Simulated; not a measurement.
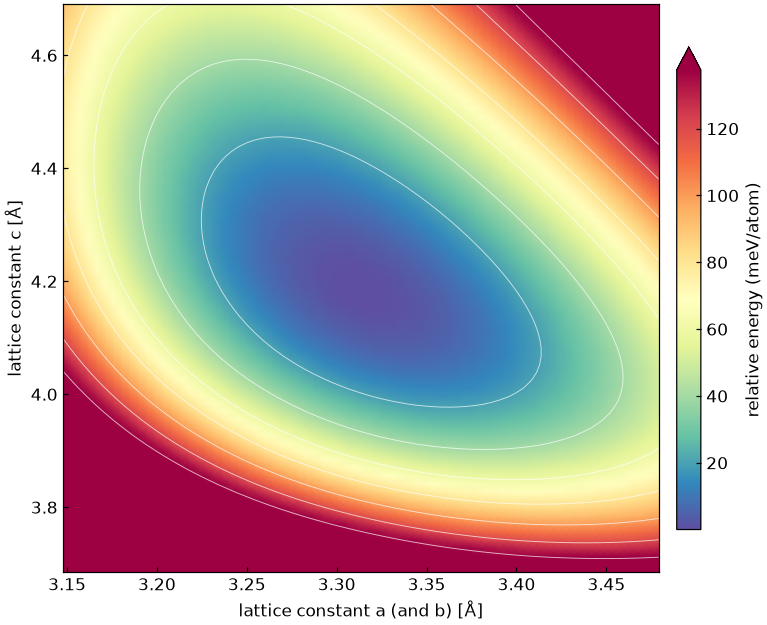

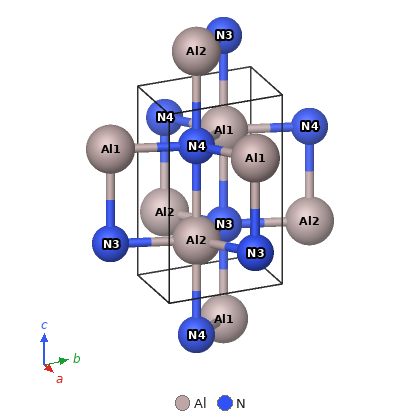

Energy landscape of AlN (P6_3/mmc, No. 194; 4 atoms in the cell). The energy is mapped over the lattice constants a and c of the conventional cell. Coordinates scanned: (1) lattice constant a (and b); (2) lattice constant c. Nothing is relaxed (symmetry fixes all fractional coordinates). The scan uses a 9 × 9 grid. Energies are in meV/atom, from the lowest grid point. These are results of an electronic-structure code, DFT PBE, scalar-relativistic, plane waves, PAW, not measurements. Settings: cutoff 520 eV, k-mesh 9×9×6 in the order of the run's cell vectors, gaussian smearing 0.05 eV, no spin polarisation.

The picture shows a smooth colour map with a few white contour lines, one colour for all values above the top of the scale. Between grid points the surface is interpolated. The second picture is the structure at the lowest point

### What does the map say about the system?

The lowest grid point is at lattice constant a (and b) = 3.313 Å, lattice constant c = 4.188 Å. It is the only kind of minimum in the scanned range. The highest grid point, lattice constant a (and b) = 3.148 Å, lattice constant c = 3.685 Å, lies 419 meV/atom above the lowest. Round the minimum the valley is somewhat tilted: raising lattice constant a (and b) shifts the best value of lattice constant c downwards (coupling k₁₂/√(k₁₁k₂₂) about 0.5). The gap on the k-mesh is 3.3 eV at the lowest point and runs from 1.5 to 4.7 eV over the map.

The values on the grid:

| lattice constant c ↓, lattice constant a (and b) → | 3.148 | 3.189 | 3.231 | 3.272 | 3.313 | 3.355 | 3.396 | 3.438 | 3.479 |
| --- | --- | --- | --- | --- | --- | --- | --- | --- | --- |
| 4.690 | 90 | 66 | 56 | 60 | 76 | 102 | 137 | 180 | 230 |
| 4.564 | 80 | 51 | 37 | 37 | 48 | 69 | 100 | 138 | 183 |
| 4.439 | 76 | 42 | 24 | 18 | 24 | 40 | 66 | 99 | 139 |
| 4.313 | 81 | 42 | 17 | 6 | 7 | 18 | 38 | 65 | 100 |
| 4.188 | 98 | 53 | 22 | 5 | 0 | 5 | 19 | 41 | 69 |
| 4.062 | 132 | 81 | 44 | 20 | 9 | 7 | 14 | 30 | 52 |
| 3.936 | 190 | 132 | 88 | 58 | 39 | 31 | 31 | 40 | 55 |
| 3.811 | 282 | 216 | 165 | 127 | 101 | 85 | 78 | 79 | 87 |
| 3.685 | 419 | 345 | 286 | 240 | 206 | 182 | 167 | 160 | 160 |

Time for the 81 points that were run: 5.3 min on 1 thread of Arm Neoverse N1, with other jobs on the host.

PAW datasets: the set soft_1.
